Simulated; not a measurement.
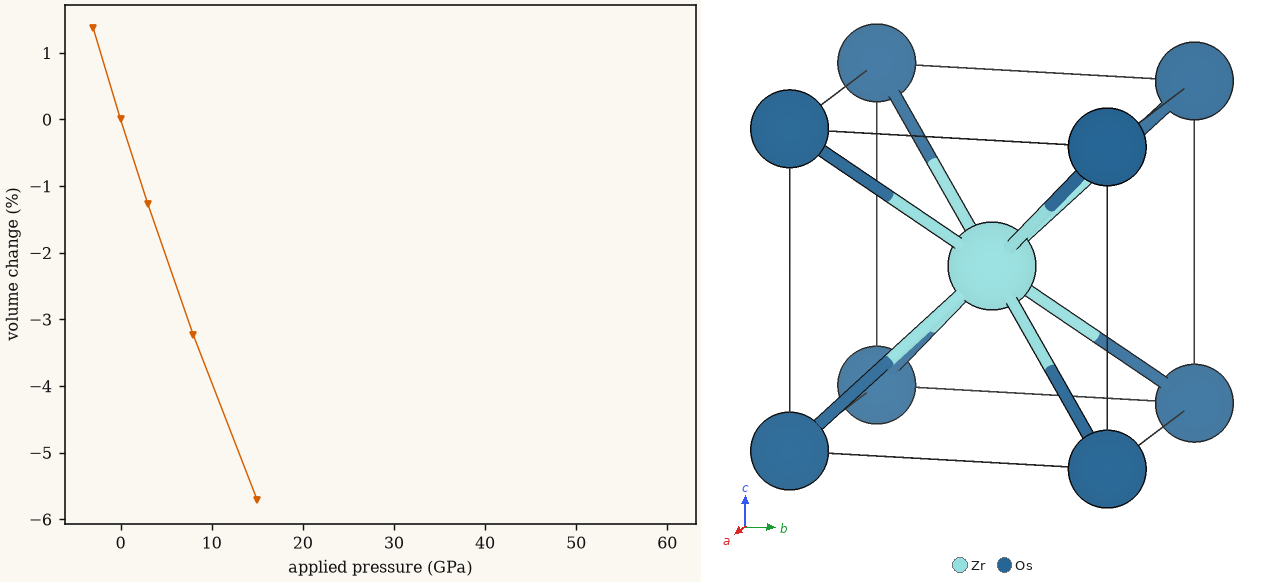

The plot gives the computed volume change against applied pressure for ZrOs, space group Pm-3m (No. 221). The conventional cell is drawn beside the plot.

Cell as given: a = 3.247 Å, b = 3.247 Å, c = 3.247 Å, α = 90.00°, β = 90.00°, γ = 90.00°; 2 atoms.

Method: volume, enthalpy and cell of a crystal along a series of hydrostatic pressures at zero temperature, keeping its symmetry; changes are against the given cell; the k mesh follows the cell and the gap; plane waves with PAW datasets, Γ-centred k mesh. Level: PBEsol, no spin polarisation.

- wave cutoff: 420 eV
- occupations: Gaussian
- k mesh at zero pressure: 14×14×14
- smearing width at zero pressure: 0.1 eV

The points at applied pressure 30 GPa and 60 GPa are left out of the plot. What values does the calculation give there?

```
applied pressure (GPa)  volume change (%)
                    30             -10.16
                    60             -16.77
```

Cost: 7 timed runs behind this (inputs of 2 atoms) needed 14 to 23 s of wall time each (median 16 s), on one thread of Arm Neoverse V1 or Arm Neoverse V2. Of these: PBEsol cell relaxation, 22 s. The hosts were shared with other jobs. The program was a development build.
